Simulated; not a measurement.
**Single-point calculation, with input and output: Ba₂ZnAs₂**

- system: Ba₂ZnAs₂ (Ibam, 10 atoms in the cell)
- method: DFT, r2SCAN, plane waves, PAW, no spin polarisation

The structure derives from an entry of the Crystallography Open Database.

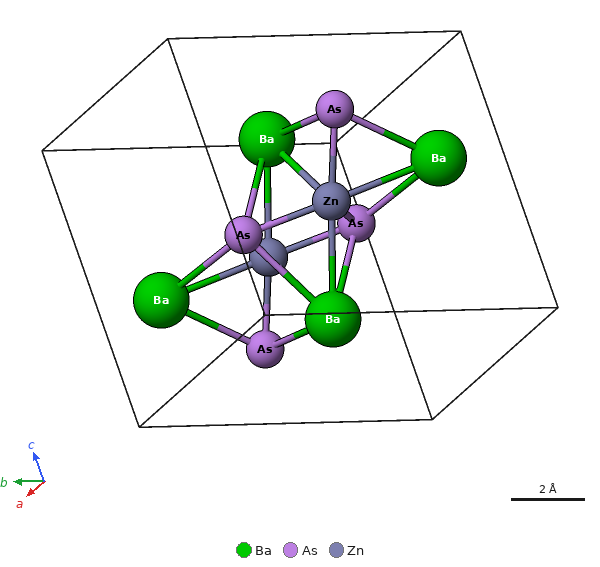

*The structure (ball-and-stick view of the cell of the calculation, seen at an oblique angle).*

Input file
```yaml
crystal:
  lattice:
    - [0.0, 0.0, 6.537532]
    - [6.695948, -3.437177, 3.268766]
    - [6.695948, 3.437177, -3.268766]
  atoms:
    - { symbol: Ba, position: [0.30525, 0.05533, 0.66583] }
    - { symbol: Ba, position: [0.69475, 0.94467, 0.33417] }
    - { symbol: Ba, position: [0.19475, 0.66583, 0.05533] }
    - { symbol: Ba, position: [0.80525, 0.33417, 0.94467] }
    - { symbol: As, position: [0.2974, 0.81087, 0.40567] }
    - { symbol: As, position: [0.7026, 0.18913, 0.59433] }
    - { symbol: As, position: [0.2026, 0.40567, 0.81087] }
    - { symbol: As, position: [0.7974, 0.59433, 0.18913] }
    - { symbol: Zn, position: [0.25, 0.5, 0.5] }
    - { symbol: Zn, position: [0.75, 0.5, 0.5] }
  symmetry: { tolerance: 0.0003 }
kpoints:
  mp_grid: { grid: [4, 4, 4], shift: [0, 0, 0] }
magnetization:
  spin_polarized: false
scf:
  occupations: { method: methfessel_paxton, width: 0.2 }
hamiltonian:
  pseudopotentials: { kind: paw }
  xc: r2scan
basis:
  ecutwfc: 420
output:
  forces: true
  stress: true
  eigenvalues: true
```

Launch command:
```bash
dft run input.yaml --threads 1 --pin off --max-ram 2560MiB --backend cpu --events-out ev --progress --plain --runs-dir out
```

What the program printed
```
Warning: basis.ecutwfc = 420 eV is below the records' recommended 500 eV, and the density's cutoff is lower with it unless basis.ecutrho_ratio is high enough to keep the records' density cutoff: compare with a run at a higher cutoff
Engine: dft, aarch64-unknown-linux-gnu
Pseudopotentials: kind: paw
Pseudopotential: Ba, paw, valence charge 10, recommended cutoff 500 eV (meta_gga), Ba.paw
Pseudopotential: As, paw, valence charge 15, recommended cutoff 500 eV (meta_gga), As.paw
Pseudopotential: Zn, paw, valence charge 12, recommended cutoff 500 eV (meta_gga), Zn.paw
Functional definition: r2SCAN
  parameter k0 = 0.174
  parameter k1 = 0.065
  parameter a1 = 4.9479
  exchange = r2scan_x(k0 = k0, k1 = k1, a1 = a1)
  correlation = r2scan_c
Crystal: 10 atoms, lattice volume = 300.925 Å³
Basis set: ecut = 420 eV, 5883 PW (Γ), exchange–correlation on 180×240×240 points (64 copies of the dense FFT grid, shifted against one another)
Bands: 75, of which v1, the nominal top of the filled ones, is band 62 counted from 1 (61 counted from 0)
Symmetry: 8 space group operations
Space group: Ibam (ITA 72), of the structure as read, at distance tolerance 2.0e-3 Å
k-points: 18 of 64
Non-local potential: Ba, projectors of the file, l = 0: 3, l = 1: 2, l = 2: 2, l = 3: 2
Non-local potential: As, projectors of the file, l = 0: 2, l = 1: 2, l = 2: 3, l = 3: 1
Non-local potential: Zn, projectors of the file, l = 0: 2, l = 1: 2, l = 2: 3, l = 3: 1
PAW form: soft (Blöchl's): semilocal exchange-correlation on the pseudo side does not see the compensation charge
PAW frozen core: Ba, regenerated for the run's functional (the file was generated under x = pbe(κ = 0.804, μ = 0.2195149727645171), c = pbe(β = 0.06672455060314922))
PAW frozen core: As, regenerated for the run's functional (the file was generated under x = pbe(κ = 0.804, μ = 0.2195149727645171), c = pbe(β = 0.06672455060314922))
PAW frozen core: Zn, regenerated for the run's functional (the file was generated under x = pbe(κ = 0.804, μ = 0.2195149727645171), c = pbe(β = 0.06672455060314922))
PAW one-centre angular grid: Ba, 302 points (default); XC on 160 Gauss nodes
PAW one-centre angular grid: As, 590 points (default); XC on 160 Gauss nodes
PAW one-centre angular grid: Zn, 590 points (default); XC on 261 of its mesh's 2673 points in the sphere
Initial density: superposition of atomic densities (neutral atoms: chi_scale 0, normalization atom), corrected by the library's trained network
Initial wavefunctions: pseudopotential atomic-orbital guess
Functional: x = r2scan, c = r2scan; τ floored in thin density (d = 2e-4 eV/Å³)
SCF iter   1: F=—  HF=-49978.953169 eV  |F-HF|=—  |Δ(HF+E_count)|=         —  Δρ=9.11e-3  dr2=2.96e-1  dr2_τ=2.28e-2  ethr=1.77e-3  ⟨swp⟩=11.2  Hψ=6495  notcnv=0
preconditioner: auto → Resta (q_TF=auto, 2.354 Å⁻¹)  ε∞=3.9  [insulator: Δε(μ)=1.046 eV  Ē_g=11.018 eV  σ=0.200 eV  W_gap=1.00  n_scr=68 (ndim 8)  ℏωp=18.7 eV  f_vac=0.017  D(μ)=-0.00/eV (n_scr^D=0)  ε∞_Penn≈3.9]
SCF iter   2: F=—  HF=-49979.141824 eV  |F-HF|=—  |Δ(HF+E_count)|=   1.89e-1  S|Δr|=    0.00e0  Δρ=2.68e-3  dr2=4.24e-2  dr2_τ=1.41e-3  ethr=2.39e-4  ⟨swp⟩=3.1  Hψ=2749  notcnv=0  defer=118
SCF iter   3: F=—  HF=-49979.131478 eV  |F-HF|=—  |Δ(HF+E_count)|=   1.03e-2  S|Δr|=    0.00e0  Δρ=2.16e-3  dr2=1.48e-2  dr2_τ=3.68e-4  ethr=3.42e-5  ⟨swp⟩=2.0  Hψ=1652  notcnv=0  defer=64
automatic band count: iteration 3 solves 72 bands in place of 75: the levels show a gap, and the empty bands left out lie too high to hold charge; the band table lists the bands solved (type scf.n_extra_bands for more)
SCF iter   4: F=—  HF=-49979.128741 eV  |F-HF|=—  |Δ(HF+E_count)|=   2.74e-3  S|Δr|=    0.00e0  Δρ=5.62e-4  dr2=7.03e-4  dr2_τ=5.13e-5  ethr=1.19e-5  ⟨swp⟩=2.2  Hψ=1842  notcnv=0  defer=64
SCF iter   5: F=—  HF=-49979.128962 eV  |F-HF|=—  |Δ(HF+E_count)|=   2.21e-4  S|Δr|=    0.00e0  Δρ=2.71e-4  dr2=1.61e-4  dr2_τ=7.06e-6  ethr=5.67e-7  ⟨swp⟩=2.8  Hψ=2538  notcnv=0  defer=64
SCF iter   6: F=—  HF=-49979.129067 eV  |F-HF|=—  |Δ(HF+E_count)|=   1.05e-4  S|Δr|=    0.00e0  Δρ=4.65e-5  dr2=7.61e-6  dr2_τ=1.12e-7  ethr=1.30e-7  ⟨swp⟩=2.0  Hψ=1889  notcnv=0  defer=64
SCF iter   7: F=—  HF=-49979.129015 eV  |F-HF|=—  |Δ(HF+E_count)|=   5.25e-5  S|Δr|=    0.00e0  Δρ=1.00e-5  dr2=5.20e-7  dr2_τ=3.02e-8  ethr=6.14e-9  ⟨swp⟩=2.0  Hψ=2011  notcnv=0  defer=64
SCF iter   8: F=-49979.129015 eV  HF=-49979.129015 eV  |F-HF|=1.47e-8  |Δ(HF+E_count)|=   2.22e-8  S|Δr|=    0.00e0  Δρ=4.26e-6  dr2=4.61e-8  dr2_τ=1.86e-9  ethr=8.06e-11  ⟨swp⟩=11.9  Hψ=6768  notcnv=0
SCF 1 converged in 8 iterations: F = -49979.129015 eV  dr2 = 4.61e-8
  greatest PAW one-centre occupation: 0.999 electrons in one spin orbital (limit 2), on the As atom at site 7 (counted from 0), in its partial waves of l = 2
SCF converged after 8 iterations
Stability not checked: this state was not tested for a lower state beside it, because cold or Methfessel-Paxton smearing, or corrected tetrahedra, fill the levels in a way that the test cannot read (fill_not_monotonic; see scf.lower_state_search)
Free energy (F): -49979.129015 eV
Harris-Foulkes:  -49979.129015 eV  (|F-HF|=1.47e-8)
Internal energy: -49979.129287 eV  (E = F + TS)
E sigma→0 (E₀):  -49979.129083 eV
Entropy (-TS):   0.000272 eV (0.027 meV/atom)
Fermi energy:    8.886210 eV
Step filling:    the computed levels leave a gap of 0.9050 eV = 4.5 smearing widths at the electron count; against every level under it full and every level over it empty, smearing changes F+E_penalty+E_count by +0.023 meV and its σ→0 estimate by -0.045 meV
--- Per-component energies (eV) ---
  E_band       = -1161.739458
  E_kinetic    = 1354.257811
  E_local      = -14574.836884  (includes V_loc(G=0)·N_el)
  E_nonlocal   = -1226.987202
  E_hartree    = 7174.769027
  E_xc         = -1178.525692
  E_vxc        = -1041.252706  (∫ρ·V_xc dr)
  E_paw        = -32093.115455  (= ΣΔE_a)
  E_vpaw       = -74.549353  (= ΣTr[D̂ρ^β])
  E_aug_tail   = -0.000684  (compensation charges beyond the density's cutoff)
  E_vtau       = 52.088881  (kinetic-family band-sum trace: ∫τ·v_τ [+ j·A + Jᵃ·Aᵃ] dr)
  E_ewald      = -9428.777003
  E_core_change = -5.913205  (= ΣΔE_core)
  E_smearing   = 0.000272  (= −TS)
  E_closure    = 0.000000  (closes the sum)
  Σ components = -49979.129015   (vs F -49979.129015, Δ=0.00e0)
--- Forces (eV/Å), atoms counted from 1 ---
  atom   1  Ba     0.03589086    -0.02517671     0.00000000
  atom   2  Ba    -0.03589086     0.02517671     0.00000000
  atom   3  Ba     0.03589086     0.02517671     0.00000000
  atom   4  Ba    -0.03589086    -0.02517671     0.00000000
  atom   5  As    -0.08414580     0.07265028     0.00000000
  atom   6  As     0.08414580    -0.07265028     0.00000000
  atom   7  As    -0.08414580    -0.07265028     0.00000000
  atom   8  As     0.08414580     0.07265028     0.00000000
  atom   9  Zn     0.00000000     0.00000000     0.00000000
  atom  10  Zn     0.00000000     0.00000000     0.00000000
  max |Σ_I F_I| component: 1.39e-17 eV/Å
--- Stress (GPa, compression-positive) ---
        0.856269       0.000000       0.000000
        0.000000       0.762826       0.000000
        0.000000       0.000000       0.807094
  P = ⅓ Tr σ = 0.8087 GPa (8.087 kbar)
--- Band table (eV; the first three rows and the last of 18) ---
  k-point 0: bands = ["-26.4102", "-26.4097", "-26.4097", "-26.4096", "-26.4066", "-26.4066", "-26.4059", "-26.4059", "-26.3690", "-26.3688", "-26.3686", "-26.3685", "-26.3550", "-26.3548", "-26.3548", "-26.3545", "-26.3494", "-26.3494", "-26.3492", "-26.3492", "-20.0988", "-20.0577", "-20.0470", "-20.0432", "-5.1883", "-5.1829", "-5.1412", "-5.1076", "-5.0588", "-5.0538", "-5.0122", "-4.9606", "-4.9509", "-4.8059", "-4.7939", "-4.7695", "-2.2882", "-1.6452", "-1.4539", "-1.3824", "1.1866", "1.3072", "1.3680", "1.3791", "1.3877", "1.4166", "1.4406", "1.5015", "1.5129", "1.5422", "4.3966", "4.5926", "5.9069", "6.3901", "6.9085", "7.0324", "7.1780", "7.3668", "7.6977", "8.2753", "8.3234", "8.3419", "9.6437", "10.2961", "10.4119", "10.4579", "10.6523", "10.8060", "11.3355", "11.7124", "11.9015", "12.3423"]
  k-point 1: bands = ["-26.4102", "-26.4097", "-26.4097", "-26.4096", "-26.4066", "-26.4066", "-26.4059", "-26.4059", "-26.3689", "-26.3688", "-26.3687", "-26.3685", "-26.3550", "-26.3548", "-26.3548", "-26.3545", "-26.3494", "-26.3494", "-26.3492", "-26.3492", "-20.0928", "-20.0636", "-20.0461", "-20.0442", "-5.2446", "-5.1775", "-5.1736", "-5.1476", "-5.0975", "-5.0068", "-4.9643", "-4.9466", "-4.9421", "-4.8487", "-4.8270", "-4.7766", "-2.0569", "-1.5490", "-1.4158", "-1.3717", "1.1857", "1.3083", "1.3633", "1.3797", "1.3875", "1.4167", "1.4486", "1.4814", "1.5022", "1.5502", "4.3963", "4.4046", "5.7560", "6.6036", "6.7523", "6.7881", "7.0061", "7.1117", "7.4473", "7.6677", "8.1411", "8.3559", "9.9695", "10.3268", "10.4092", "10.5123", "10.8720", "11.3439", "11.4865", "11.7435", "12.2695", "12.4136"]
  k-point 2: bands = ["-26.4103", "-26.4097", "-26.4097", "-26.4096", "-26.4066", "-26.4066", "-26.4059", "-26.4058", "-26.3688", "-26.3688", "-26.3687", "-26.3686", "-26.3550", "-26.3548", "-26.3548", "-26.3545", "-26.3494", "-26.3494", "-26.3492", "-26.3492", "-20.0826", "-20.0732", "-20.0455", "-20.0455", "-5.2962", "-5.1858", "-5.1587", "-5.1581", "-5.1110", "-5.0962", "-4.9215", "-4.9146", "-4.8986", "-4.8948", "-4.8662", "-4.7681", "-1.7805", "-1.4429", "-1.4292", "-1.3680", "1.1864", "1.3094", "1.3587", "1.3803", "1.3872", "1.4169", "1.4221", "1.4839", "1.5029", "1.5610", "4.2613", "4.4139", "5.5524", "6.2437", "6.6698", "6.8139", "6.8992", "6.9869", "7.1542", "7.6435", "7.7678", "8.3661", "10.1258", "10.3811", "10.6065", "10.6665", "11.3657", "11.4318", "11.7431", "12.0431", "12.3702", "12.4414"]
  k-point 17: bands = ["-26.4099", "-26.4099", "-26.4097", "-26.4097", "-26.4066", "-26.4066", "-26.4058", "-26.4058", "-26.3689", "-26.3688", "-26.3686", "-26.3686", "-26.3548", "-26.3548", "-26.3548", "-26.3548", "-26.3494", "-26.3494", "-26.3492", "-26.3492", "-20.0716", "-20.0650", "-20.0583", "-20.0517", "-5.3067", "-5.2739", "-5.1916", "-5.1566", "-5.1137", "-5.0484", "-4.9751", "-4.9319", "-4.8622", "-4.8531", "-4.8059", "-4.7978", "-1.7717", "-1.5014", "-1.4235", "-1.2628", "1.3165", "1.3211", "1.3477", "1.3571", "1.3738", "1.3804", "1.3932", "1.3955", "1.5462", "1.5507", "4.3623", "4.5364", "5.7697", "6.2917", "6.7432", "6.8237", "7.0413", "7.2066", "7.4659", "7.5560", "7.8165", "7.9223", "9.7498", "10.2962", "10.3122", "10.9111", "11.3670", "11.4775", "11.6502", "11.6514", "11.9612", "12.2527"]
```

Key numbers

```csv
quantity,value
outcome,converged
space group (tolerance 0.01 Å),Ibam (72)
electrons treated,124
free energy,−49979.1290 eV
Fermi energy,8.886 eV
pressure,0.81 GPa
largest force (length of the vector),0.111 eV/Å
hardware,"1 thread of Arm Neoverse V1, 24 GiB of memory available, shared host"
wall time,52 s
peak memory,1.3 GiB
```

Notes

Settings chosen away from the usual ones: hamiltonian.xc set to r2scan (from pbe); scf.occupations.method set to methfessel_paxton (from fermi_dirac); scf.occupations.width set to 0.2 (from 0.0289). These settings are looser than, or depart from, a standard set-up, so the numbers are not reference values for this system. The program warns: the cutoff is below the recommended one.
